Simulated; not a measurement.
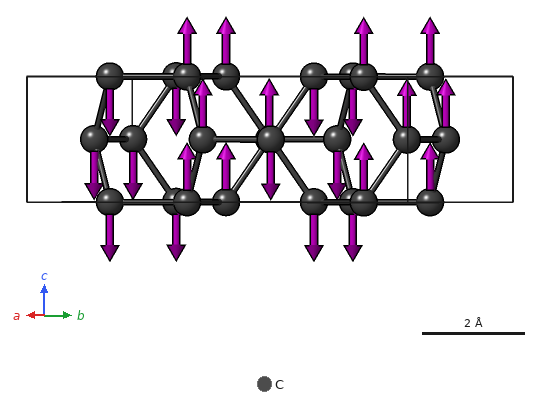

The lowest optical mode of a crystal of C, space group Cmmm (No. 65), at the zone centre. Displacements are drawn as purple arrows; their common scale and sign are arbitrary. A ball-and-stick model of the conventional cell (2 times the calculation's cell), seen from a free direction. Lengths and directions refer to the drawn axes.

Level of theory: DFT LDA, scalar-relativistic, plane waves, PAW.

Input file:
```yaml
crystal:
  lattice:
    - [2.103272762, -4.3337146136, 0.0]
    - [2.103272762, 4.3337146136, 0.0]
    - [0.0, 0.0, 2.4856616114]
  atoms:
    - { symbol: C, position: [0.6482879639, 0.9815881366, 0.0] }
    - { symbol: C, position: [0.3517120361, 0.0184118634, 0.0] }
    - { symbol: C, position: [0.0184118634, 0.3517120361, 0.0] }
    - { symbol: C, position: [0.9815881366, 0.6482879639, 0.0] }
    - { symbol: C, position: [0.4045540954, 0.2260768148, 0.5] }
    - { symbol: C, position: [0.5954459046, 0.7739231852, 0.5] }
    - { symbol: C, position: [0.7739231852, 0.5954459046, 0.5] }
    - { symbol: C, position: [0.2260768148, 0.4045540954, 0.5] }
basis:
  ecutwfc: 420
kpoints:
  mp_grid: { grid: [6, 6, 10] }
hamiltonian:
  xc: lda
scf:
  occupations: { method: gaussian, width: 0.05 }
output:
  eigenvalues: true
phonons:
  method: fd
  supercell: [1, 1, 1]
  amplitude: 0.02
  eigenvectors: true
  dielectric: false
```

Launched with:
```bash
dft run input.yaml --threads 2 --pin off --max-ram 5120MiB --backend cpu --events-out ev --progress --plain --runs-dir out
```

Frequencies are those without the non-analytic (LO–TO) term.

Q: Is this crystal at a minimum with respect to the drawn distortion?

A: Yes: this softest mode has a real frequency, and so have all others here. That speaks for this wave vector alone: the rest of the zone isn't judged here. This is the B₃g mode at 15.6 THz, the lowest optical level, Raman-active by symmetry. All motion is along c; atoms of one kind move against one another, with no net shift of any sublattice; the C–C bond lengths don't change to first order, so for these it is a bending, tilting or sliding motion.

The LDA phonon run behind this took 2.2 min (wall time) on 2 threads of Intel Xeon at 2.5 GHz (Skylake/Cascade Lake), with a peak memory of 0.54 GiB. The host was shared with other jobs. The program was a development build.
